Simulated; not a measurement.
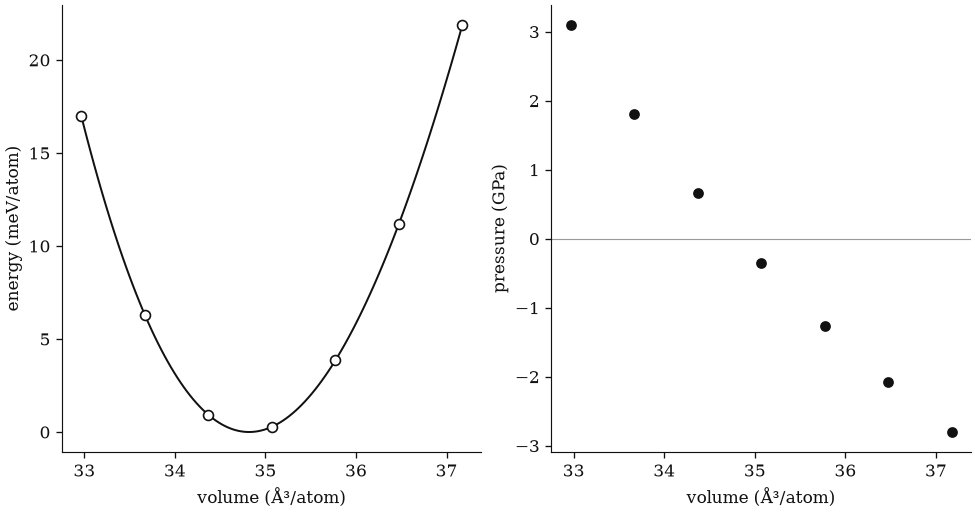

Plotted: energy and pressure against volume for Bi, space group R-3m (No. 166).

Cell as given: a = 4.729 Å, b = 4.729 Å, c = 4.729 Å, α = 57.30°, β = 57.30°, γ = 57.30°; 2 atoms.

How it was computed, with an electronic-structure code: plane-wave DFT, no spin polarisation; energies at scaled volumes of the given cell, shape and fractions fixed, counted from the fit's minimum, third-order Birch-Murnaghan fit. Level: PBEsol.

- k mesh: 7×7×7
- occupations: Fermi–Dirac
- smearing width: 0.05 eV
- potentials: built-in PAW
- wave cutoff: 420 eV
- density cutoff: 1680 eV

### What equilibrium volume and bulk modulus follow from the curve?

A third-order Birch–Murnaghan fit gives V0 = 34.82 Å³/atom, B0 = 49.8 GPa and B′ = 4.7.

### How does the pressure vary with volume?

It falls from 3.10 GPa at volume 32.97 Å³/atom to −2.80 GPa at 37.17 Å³/atom, and changes sign near 34.83 Å³/atom.

Keep in mind: spin-orbit coupling left out, heavy elements; the atomic fractions, and in a volume scan the shape, are frozen while scaling, which makes layered, chain and framework solids too stiff.

The PBEsol equation of state behind this (2 atoms in its input) took 40 s (wall time) on 2 threads of Intel Xeon at 2.5 GHz (Skylake/Cascade Lake). The host was shared, and the program was a development build.
